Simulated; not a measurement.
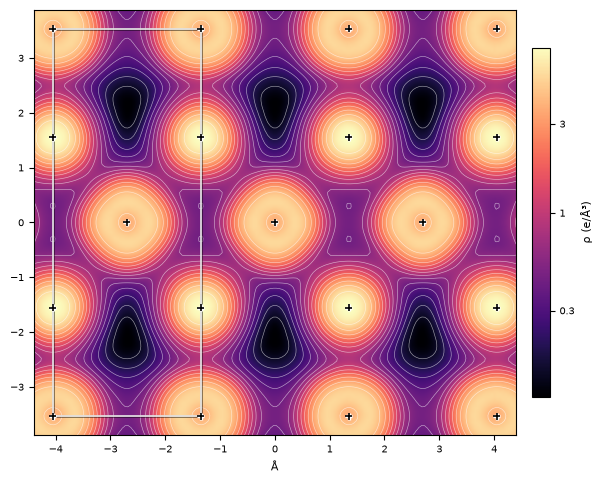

The valence charge density (pseudo) on a plane through atoms (crosses mark nuclei in the plane).

Level of theory: DFT PBE, scalar-relativistic, plane waves, PAW.

Candidates:
A. AlAs, a = 5.73 Å, b = 5.73 Å, c = 5.73 Å, α = 90.00°, β = 90.00°, γ = 90.00°. Space group F-43m.
B. TiCo3, a = 3.60 Å, b = 3.60 Å, c = 3.60 Å, α = 90.00°, β = 90.00°, γ = 90.00°. Space group Pm-3m; spin-polarised.
C. WO2, a = 5.00 Å, b = 5.00 Å, c = 2.70 Å, α = 90.00°, β = 90.00°, γ = 90.00°. Space group P4₂/mnm.

### Which candidate gave the map?

Candidate C: WO2 on the (11̄0) plane of the conventional cell, which holds W and O. W–O (1.98 Å): the density is about 0.88 e/Å³ at the midpoint. W–W (2.70 Å): the density is about 0.45 e/Å³ at the midpoint.

Run times: 3 timed runs behind this (PBE cell relaxation; inputs of 2 to 6 atoms) took 9 to 89 s of wall time each, on one thread of Arm Neoverse V1 or Intel Xeon 6975P-C (Granite Rapids). The hosts were shared, so the times are rough. The program was a development build.
